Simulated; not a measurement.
System: Sb$_{2}$Se$_{3}$.

Input

```
crystal:
  lattice:
    - [12.0226055422, 0.0, 0.0]
    - [0.0, 3.9891681306, 0.0]
    - [0.0, 0.0, 11.5866093665]
  atoms:
    - { symbol: Sb, position: [0.1447683128, 0.75, 0.0386268024] }
    - { symbol: Sb, position: [0.8552316872, 0.25, 0.9613731976] }
    - { symbol: Sb, position: [0.3552316872, 0.25, 0.5386268024] }
    - { symbol: Sb, position: [0.6447683128, 0.75, 0.4613731976] }
    - { symbol: Sb, position: [0.0301011303, 0.25, 0.329151006] }
    - { symbol: Sb, position: [0.9698988697, 0.75, 0.670848994] }
    - { symbol: Sb, position: [0.4698988697, 0.75, 0.829151006] }
    - { symbol: Sb, position: [0.5301011303, 0.25, 0.170848994] }
    - { symbol: Se, position: [0.9471149291, 0.75, 0.1290006156] }
    - { symbol: Se, position: [0.0528850709, 0.25, 0.8709993844] }
    - { symbol: Se, position: [0.5528850709, 0.25, 0.6290006156] }
    - { symbol: Se, position: [0.4471149291, 0.75, 0.3709993844] }
    - { symbol: Se, position: [0.2103638172, 0.25, 0.1942314213] }
    - { symbol: Se, position: [0.7896361828, 0.75, 0.8057685787] }
    - { symbol: Se, position: [0.2896361828, 0.75, 0.6942314213] }
    - { symbol: Se, position: [0.7103638172, 0.25, 0.3057685787] }
    - { symbol: Se, position: [0.6278712464, 0.75, 0.0540609194] }
    - { symbol: Se, position: [0.3721287536, 0.25, 0.9459390806] }
    - { symbol: Se, position: [0.8721287536, 0.25, 0.5540609194] }
    - { symbol: Se, position: [0.1278712464, 0.75, 0.4459390806] }
kpoints:
  mp_grid: { grid: [2, 6, 2] }
  band_path:
    path:
      - [[0.0, 0.0, 0.0], [0.5, 0.0, 0.0], [0.5, 0.5, 0.0], [0.0, 0.5, 0.0], [0.0, 0.0, 0.0], [0.0, 0.0, 0.5], [0.5, 0.0, 0.5], [0.5, 0.5, 0.5], [0.0, 0.5, 0.5], [0.0, 0.0, 0.5]]
      - [[0.5, 0.0, 0.0], [0.5, 0.0, 0.5]]
      - [[0.0, 0.5, 0.0], [0.0, 0.5, 0.5]]
      - [[0.5, 0.5, 0.0], [0.5, 0.5, 0.5]]
    npoints: 10
hamiltonian:
  xc: pbe
scf:
  occupations: { method: fermi_dirac, width: 0.02 }
  n_extra_bands: 9
output:
  forces: true
  stress: true
  eigenvalues: true
  write_density: true
  write_potential: true
  elf: true
  volumetric_format: npy
```

Below, planes, directions and counts refer to the conventional cell (a = 12.02 Å, b = 3.99 Å, c = 11.59 Å, α = 90.00°, β = 90.00°, γ = 90.00°).

Space group Pnma; a cell that goes back to a database of computed crystals (as listed there, or changed since), not necessarily the ambient phase; started from the database structure prototype, which need not be the ambient phase; computed pressure about 2 GPa in this cell.

Computed with DFT, PBE, plane waves, PAW.

Predict the valence pseudo-density and electron localisation function between the atoms.

Sb–Se (2.60 Å): ρ at the midpoint is about 0.5 e/Å³; the ELF is about 0.65 at the midpoint.
Sb–Se (2.67 Å): the density is about 0.44 e/Å³ at the midpoint; the ELF is about 0.65 at the midpoint.

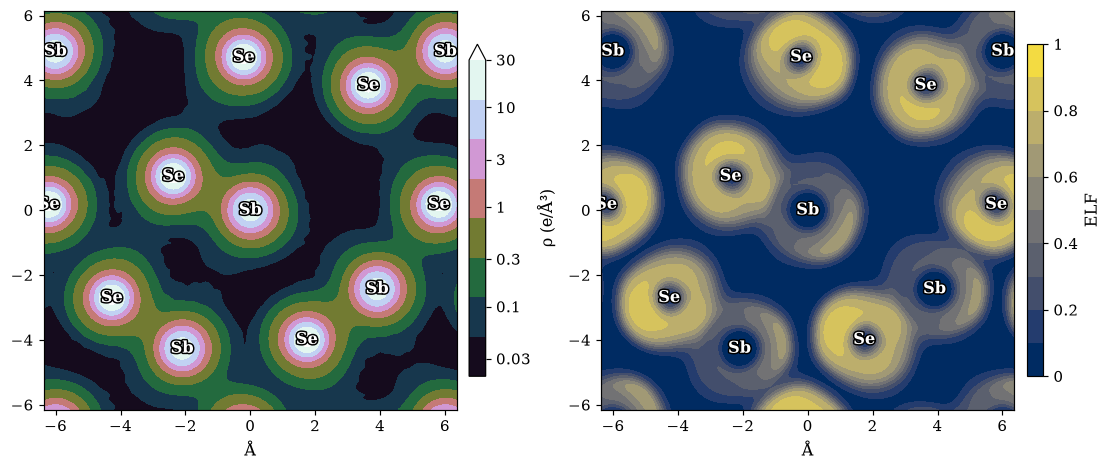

Computed valence pseudo-density and electron localisation function on the (010) plane of the conventional cell, in this order. 

Core electrons are frozen (PAW), and the valence fields are smoothed inside the atomic spheres.

The PBE band structure behind this (20 atoms in its input) took 27 s of wall time on one NVIDIA H100 GPU, with 2 threads of AMD EPYC 7R13 (Zen 3). The host was shared with other jobs. The program was a development build.
